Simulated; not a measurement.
The compound is MgCdTe₂ (space group I-42d, No. 122), taken as the input geometry of an electronic-structure calculation (not necessarily at equilibrium).

```
CELL_PARAMETERS angstrom
6.51267 0.00000 0.00000
0.00000 6.51267 0.00000
0.00000 0.00000 13.04299
ATOMIC_POSITIONS crystal
Mg 0.00000 0.50000 0.25000
Mg 0.00000 0.00000 0.00000
Cd 0.50000 0.00000 0.25000
Cd 0.50000 0.50000 0.00000
Te 0.25000 0.25579 0.37500
Te 0.75000 0.74421 0.37500
Te 0.24421 0.75000 0.12500
Te 0.75579 0.25000 0.12500
Mg 0.50000 0.00000 0.75000
Mg 0.50000 0.50000 0.50000
Cd 0.00000 0.50000 0.75000
Cd 0.00000 0.00000 0.50000
Te 0.75000 0.75579 0.87500
Te 0.25000 0.24421 0.87500
Te 0.74421 0.25000 0.62500
Te 0.25579 0.75000 0.62500
```

Describe how the polyhedra about Mg are linked (bonds: Mg–Te below 3.1 Å).

Mg: MgTe4 tetrahedron, sharing corners with four neighbours.

They form a three-dimensional framework of corner-sharing tetrahedra.

Centre to centre across a shared corner: 4.61 Å.

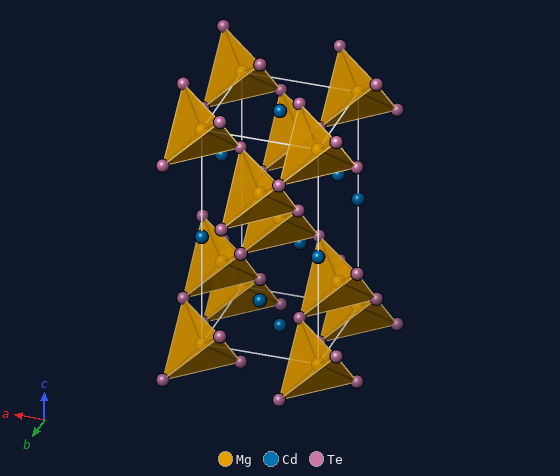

Polyhedra are drawn about Mg (bonds: Mg–Te below 3.1 Å); other atoms are plain spheres.

Timing: the PBE single point behind this (8 atoms in its input) took 78 s of wall time on one thread of Arm Neoverse V2, with a peak memory of 0.82 GiB. The command was `dft run input.yaml --threads 1 --pin off --max-ram 2560MiB --backend cpu --events-out ev --progress --plain --runs-dir out`. The host was shared, and the program was a development build.
